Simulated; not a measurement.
Convergence test: the plane-wave cutoff (density cutoff scaled with it) is varied and all else is held.
- system: Pt (Fm-3m, 1 atom in the cell)
- method: unnamed code, DFT, PBE, all-electron LAPW, scalar-relativistic; 18×18×18 k-mesh, Fermi–Dirac smearing of 0.03 eV
ΔE is the free energy less its value at the largest setting, 400 eV.
Dashed lines or grey bands mark the tolerance: 1 meV/atom and 0.1 GPa.
The pressure holds the program's Pulay correction for the finite basis; without it, low cutoffs would be much further off.
Values: 120 eV, 260 eV, 320 eV and 400 eV.

### How do the results converge (to 1 meV/atom and 0.1 GPa)?

The free energy is within 1 meV/atom of the largest setting's value from 260 eV on. It is off by 91 meV/atom at 120 eV (always above it). The pressure is within 0.1 GPa of the largest setting's value from 260 eV on. It is 12.45 GPa at 120 eV and 11.37 GPa at 400 eV. The smaller bases give higher energies, which fall towards the limit as the basis grows.

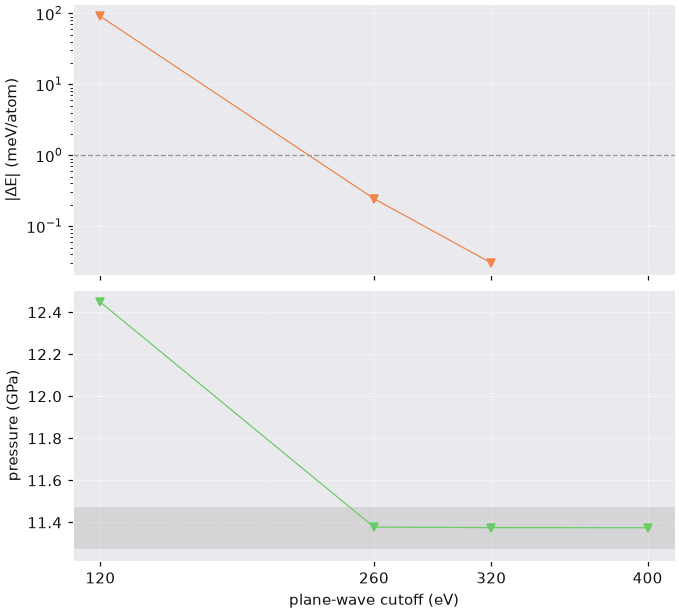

Run times: 4 timed runs behind this needed 11 to 17 s of wall time each, on one thread of Intel Xeon 6975P-C (Granite Rapids). Launch command: `dft run input.yaml --threads 1 --pin off --max-ram 2048MiB --backend cpu --events-out ev --progress --plain --runs-dir out`. The hosts were shared, and the program was a development build.
